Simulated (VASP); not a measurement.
Input of the run:

INCAR:
```
PREC = Accurate
ENCUT = 520
EDIFF = 1E-6
ISMEAR = 0
SIGMA = 0.02
LREAL = F
LASPH = T
NELM = 100
ALGO = Normal
ISIF = 2
LWAVE = F
LCHARG = F
METAGGA = R2SCAN
LMIXTAU = T
NBANDS = 34
KPAR = 2
```

KPOINTS:
```
Automatic mesh
0
Gamma
  6 6 6
```

POSCAR:
```
SiO2
1.0
    3.9755720963      2.2952976200      2.6165425814
   -3.9755720963      2.2952976200      2.6165425814
    0.0000000000     -4.5905952400      2.6165425814
Si O
3 6
Direct
    0.2843290800      0.5000000000      0.7156709200
    0.5000000000      0.7156709200      0.2843290800
    0.7156709200      0.2843290800      0.5000000000
    0.3335183350      0.6664816650      0.0000000000
    0.6664816650      0.0000000000      0.3335183350
    0.0000000000      0.3335183350      0.6664816650
    0.6905117700      0.5000000000      0.3094882300
    0.5000000000      0.3094882300      0.6905117700
    0.3094882300      0.6905117700      0.5000000000
```

KPOINTS_OPT:
```
path GPZQGFP1Q1LZ
15
line-mode
reciprocal
 0.0000000000  0.0000000000  0.0000000000  G
 0.4416253284 -0.5583746716  0.4416253284  P

 0.4416253284 -0.5583746716  0.4416253284  P
 0.5000000000 -0.5000000000  0.5000000000  Z

 0.5000000000 -0.5000000000  0.5000000000  Z
 0.3832506568  0.3832506568  0.3832506568  Q

 0.3832506568  0.3832506568  0.3832506568  Q
 0.0000000000  0.0000000000  0.0000000000  G

 0.0000000000  0.0000000000  0.0000000000  G
 0.5000000000 -0.5000000000  0.0000000000  F

 0.5000000000 -0.5000000000  0.0000000000  F
 0.5583746716 -0.4416253284 -0.4416253284  P1

 0.5583746716 -0.4416253284 -0.4416253284  P1
 0.6167493432 -0.3832506568 -0.3832506568  Q1

 0.6167493432 -0.3832506568 -0.3832506568  Q1
 0.5000000000  0.0000000000  0.0000000000  L

 0.5000000000  0.0000000000  0.0000000000  L
 0.5000000000 -0.5000000000  0.5000000000  Z
```

System: SiO2, space group R32 (No. 155), 9 atoms in the primitive cell.

Level of theory: r2SCAN, VASP PAW PBE potentials, release 64 (Si, O), no spin polarisation, no spin-orbit coupling, 6×6×6 k mesh, 520 eV cutoff, Gaussian smearing of 0.02 eV; code VASP 6.6.1.

Predict the main features of the band structure and density of states. The path is Γ–P–Z–Q–Γ–F–P1–Q1–L–Z.

The bands leave a gap. The gap along this path is 6.35 eV, from the valence-band top between Q and Γ to the conduction-band bottom at Γ; the smallest direct gap, at Γ, is only slightly larger at 6.37 eV. At Γ the top valence band lies only 0.02 eV lower. Within the window shown, the tallest peak of the filled states lies 0.9 eV under the valence-band top, at about 10 states per eV and cell.

The PAW data sets were made with another functional. LDA, GGA and most meta-GGA functionals understate gaps. The usual form of SiO2 is α-quartz. In reduced coordinates of the cell that was run, P is (0.442, −0.558, 0.442), Z is (0.5, −0.5, 0.5), Q is (0.383, 0.383, 0.383), F is (0.5, −0.5, 0), P1 is (0.558, −0.442, −0.442), Q1 is (0.617, −0.383, −0.383) and L is (0.5, 0, 0).

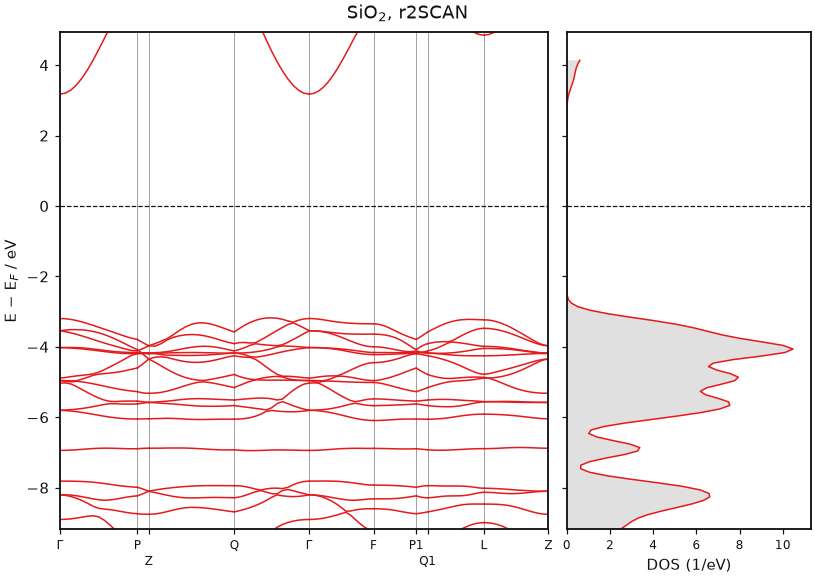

Band structure and density of states. Energies are counted from the Fermi level, put mid-gap where there is a gap. The DOS curve is built from the levels of the k mesh with Gaussians 0.55 eV wide, which also blur the band edges; ripples of that width can come from the mesh.

Cost: the r2SCAN band structure behind this (9 atoms in its input) took 7.7 min of wall time on 2 MPI ranks of Intel Xeon 6975P-C (Granite Rapids). Launch command: `mpirun -np 2 vasp_std > vasp.out`. The host was shared with other jobs.
